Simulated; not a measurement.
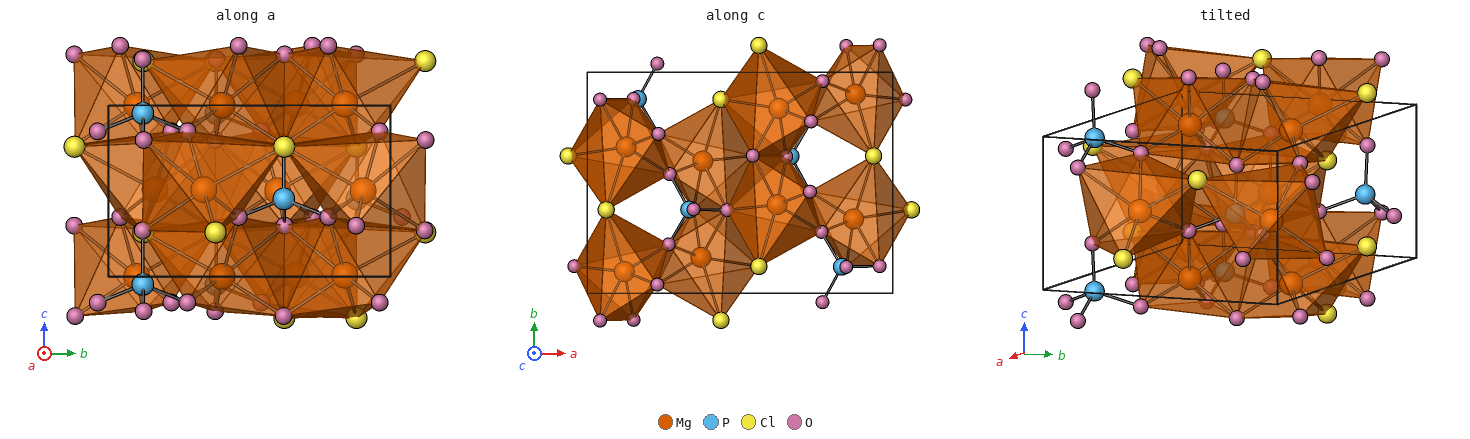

Polyhedral model, viewed along the a axis, along the c axis and slightly off an axis. The edges of the conventional unit cell are marked. Some atoms of the next cells are drawn as well.

Unit-cell dimensions: a = 11.068 Å, b = 8.011 Å, c = 4.865 Å, α = 90.00°, β = 90.00°, γ = 90.00°.

The composition is Mg2PClO4.

> What does the coordination shell of P look like?

Four O in a tetrahedral arrangement at about 1.5 Å.

> Does the bonding give isolated units, chains, sheets or a framework?

The bonds build a three-dimensional framework.

The model was built from a structure listed in the Materials Project. Earlier steps of the study may have refined or changed the cell and positions. An electronic-structure calculation with the program was run on it.

Run time: the run behind this (32 atoms in its input) took 4.8 min of wall time on one thread of Arm Neoverse V1. The host was shared with other jobs. The program was a development build.
